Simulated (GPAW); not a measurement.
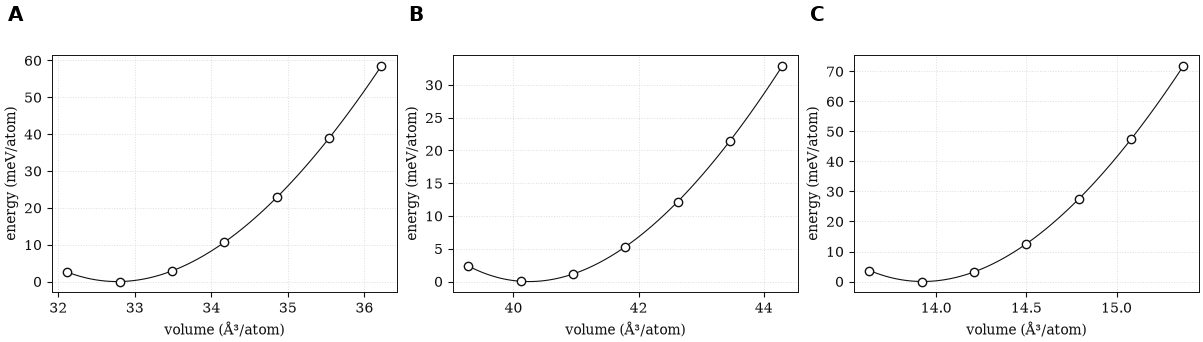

Each panel shows the energy against volume for one of these solids: LaSb, Fm-3m (No. 225); PbI₂, P-3m1 (No. 164); YN, Fm-3m (No. 225).

Calculation (GPAW 26.7.0): PAW DFT in plane waves, on a grid or in atomic orbitals, no spin polarisation; energies at scaled volumes of the given cell, shape and fractions fixed, counted from the fit's minimum, third-order Birch-Murnaghan fit. Level: LDA.

**Match the panels to the solids.**

A is LaSb (energy from 0.01 meV/atom to 58.51 meV/atom, V0 32.77 Å³/atom, B0 61.5 GPa); B is PbI₂ (energy from 0.04 meV/atom to 32.88 meV/atom, V0 40.25 Å³/atom, B0 31.1 GPa); C is YN (energy from −0.01 meV/atom to 71.81 meV/atom, V0 13.93 Å³/atom, B0 182 GPa).

For LaSb, limits of the calculation: compensation charges of f shells cut short.

For PbI₂, limits of the calculation: spin-orbit coupling left out, heavy elements; shape and atomic fractions are frozen while scaling, which makes layered, chain and framework solids too stiff.

Run times: 3 timed runs behind this (LDA equation of state; inputs of 2 to 3 atoms) took 2.1 to 4 min of wall time each, on one thread of Arm Neoverse V2. The hosts were shared with other jobs, which can slow a run.
